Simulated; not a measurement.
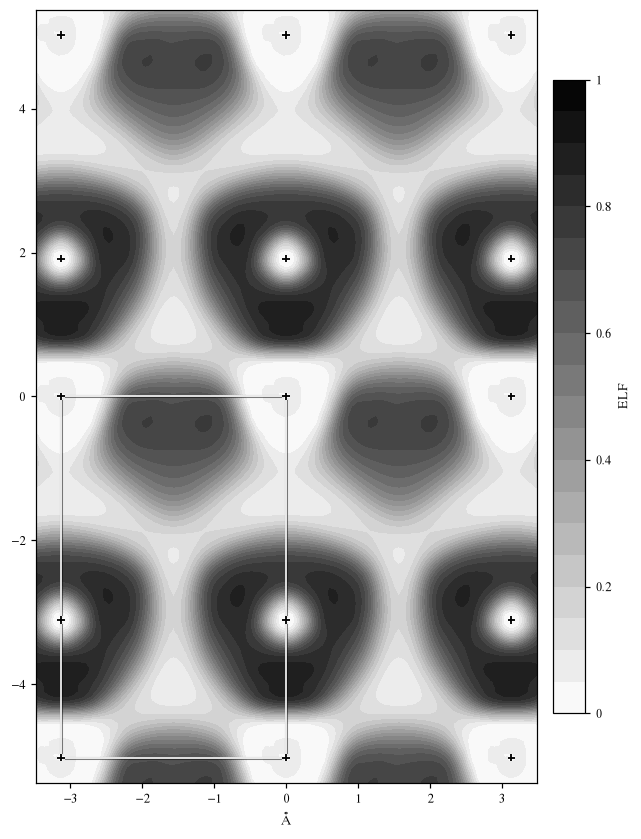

The electron localisation function on a plane through atoms (crosses mark nuclei in the plane).

All numbers below come from DFT PBE, scalar-relativistic, plane waves, PAW.

Candidates:
A. AlN, a = 3.13 Å, b = 3.13 Å, c = 5.02 Å, α = 90.00°, β = 90.00°, γ = 120.00°. Space group P6₃mc.
B. Si16C (cell with a defect), a = 7.74 Å, b = 7.74 Å, c = 7.74 Å, α = 60.00°, β = 60.00°, γ = 60.00°. 
C. HRu11N (slab), a = 4.71 Å, b = 5.09 Å, c = 26.48 Å, α = 90.00°, β = 90.00°, γ = 117.59°. Relaxed with some atoms or directions held in place (force components of up to 1.7 eV/Å remain); computed without spin polarisation.

Which system is this?

Candidate A: AlN on the (100) plane of the conventional cell, which holds Al and N. Al–N (1.91 Å): the ELF peaks at about 0.90 in the valence shell of N, 0.7 Å from its nucleus, and is about 0.85 at the midpoint.

Timing: 3 timed runs behind this (inputs of 4 to 17 atoms) needed 24 s to 18 min of wall time each, on 1 to 4 threads of various Arm Neoverse and Intel Xeon processors. The hosts were shared, so the times are rough. The program was a development build.
